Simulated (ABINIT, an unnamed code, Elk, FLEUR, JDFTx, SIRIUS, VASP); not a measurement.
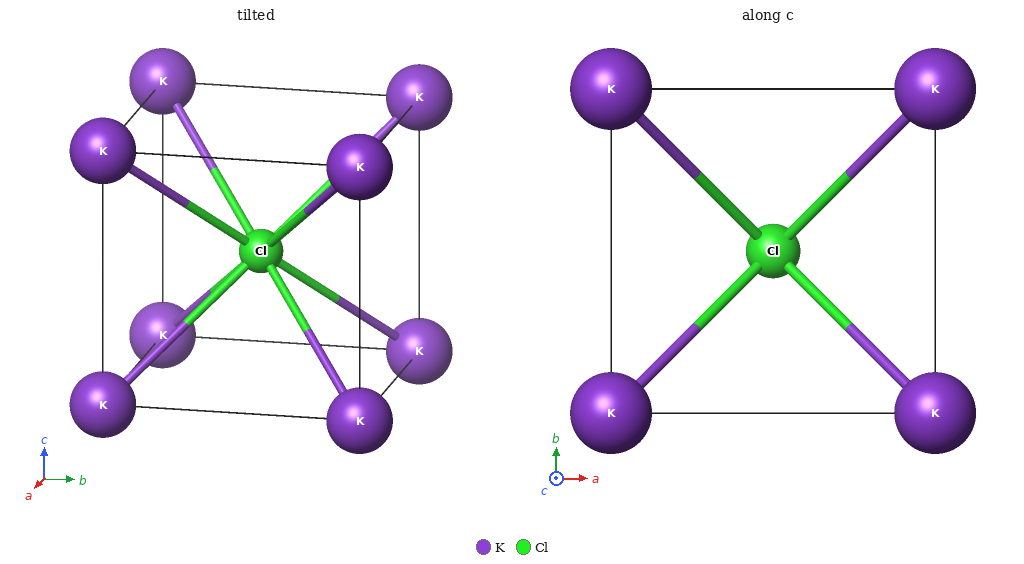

KCl, caesium chloride (CsCl, B2) type, space group Pm-3m (No. 221), a = 3.839 Å, b = 3.839 Å, c = 3.839 Å, α = 90.00°, β = 90.00°, γ = 90.00° (28.29 Å³/atom). Crystal structure, ball-and-stick style, seen slightly off an axis and along the c axis. The parallelepiped is the conventional unit cell. The cell is a structure listed in the Materials Project. Other forms of this composition are known.

The cell was scaled uniformly, at fixed shape and fractional positions, in eight programs or potential sets. Alike in all runs: functional PBE; k mesh 7 × 7 × 7 on the run's cell of 2 atoms; occupations fermi-dirac, width 0.05 eV; no spin polarisation; no spin-orbit coupling.

Energies from SIRIUS (PseudoDojo 0.4.1 standard):

| volume (Å³/atom) | E − E(lowest point) (meV/atom) |
| --- | --- |
| 26.596 | 5.91 |
| 27.162 | 2.36 |
| 27.728 | 0.45 |
| 28.294 | 0.00 |
| 28.860 | 0.85 |
| 29.426 | 2.87 |
| 29.991 | 5.91 |

**What equilibrium volume and bulk modulus do these points give?**

V0 = 28.20 Å³/atom (a0 = 3.835 Å), B0 = 18.7 GPa and B0′ = 4.8. V0 lies 0.3 % below the volume of the cell as given.

The same fit in all programs:

| program | V0 (Å³/atom) | a0 (Å) | B0 (GPa) | B0′ |
| --- | --- | --- | --- | --- |
| SIRIUS (PseudoDojo 0.4.1 standard) | 28.20 | 3.835 | 18.7 | 4.8 |
| Elk (all-electron) | 28.21 | 3.836 | 18.7 | 4.8 |
| VASP (PBE potentials, release 64 K_sv, Cl) | 28.31 | 3.840 | 18.6 | 4.7 |
| JDFTx (PseudoDojo 0.5 standard) | 28.19 | 3.835 | 18.7 | 4.8 |
| FLEUR (all-electron) | 28.22 | 3.836 | 18.8 | 4.7 |
| unnamed-code LAPW (all-electron) | 28.21 | 3.836 | 18.7 | 4.8 |
| ABINIT (JTH PAW PBE v2.0) | ? | ? | ? | ? |
| unnamed code (unnamed-code PAW soft_1) | 28.21 | 3.836 | 18.7 | 4.8 |

**What does ABINIT (JTH PAW PBE v2.0) give?**

V0 = 28.28 Å³/atom, a0 = 3.838 Å, B0 = 19.2 GPa and B0′ = 5.0. The other rows span 28.19 to 28.31 Å³/atom and 18.6 to 18.8 GPa.

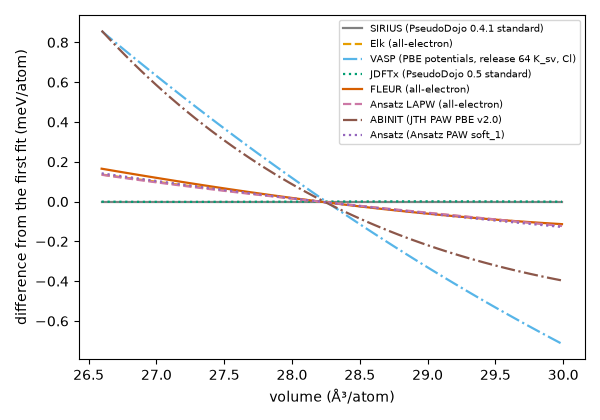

Each fitted curve, counted from its own minimum, less that of SIRIUS (PseudoDojo 0.4.1 standard). With one functional throughout, the spread comes from potentials, basis sets and numerical settings; B0′ is uncertain by a few tenths over so narrow a range.

Wall-clock times with 2 atoms in the input, where recorded: PBE equation of state in the unnamed code (2 runs), 5.8 to 21 s each on one thread. They ran on various Arm Neoverse and Intel Xeon processors. Each time covers all that its run computed. The hosts were shared, and the unnamed code was a development build.
